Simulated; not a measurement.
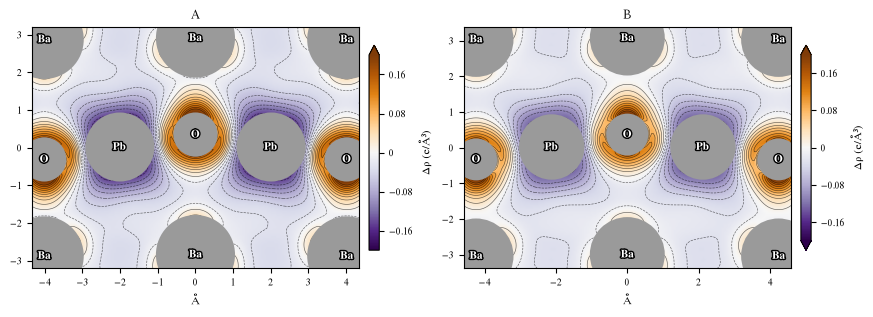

BaPbO$_{3}$: deformation density on the (101̄) plane of the conventional cell at two volumes, with the same fractional coordinates and one colour scale. Grey discs cover the cores.

Space group C2/m.

The calculation used DFT PBE, scalar-relativistic, plane waves, PAW.

Which panel is the larger cell, by how much, and what changes?

Answer. B is the larger cell: A has 85 % of the volume of B. From B to A, Ba–O goes from 2.71 to 2.56 Å, and Δρ at its midpoint from +0.015 to +0.016 e/Å³. The pressure is 7 GPa in B and 38 GPa in A. Bader charges in B: Ba +1.55, Pb +2.03 and O −1.19 e; in A: Ba +1.51, Pb +2.20 and O −1.24 e. The rearranged charge is 0.30 e an atom in B and 0.30 e in A. The scaled cell isn't relaxed: forces reach 0.4 eV/Å.

Run times: 99 s (base cell) and 100 s (scaled cell), on 2 threads of Arm Neoverse N1 (shared host).
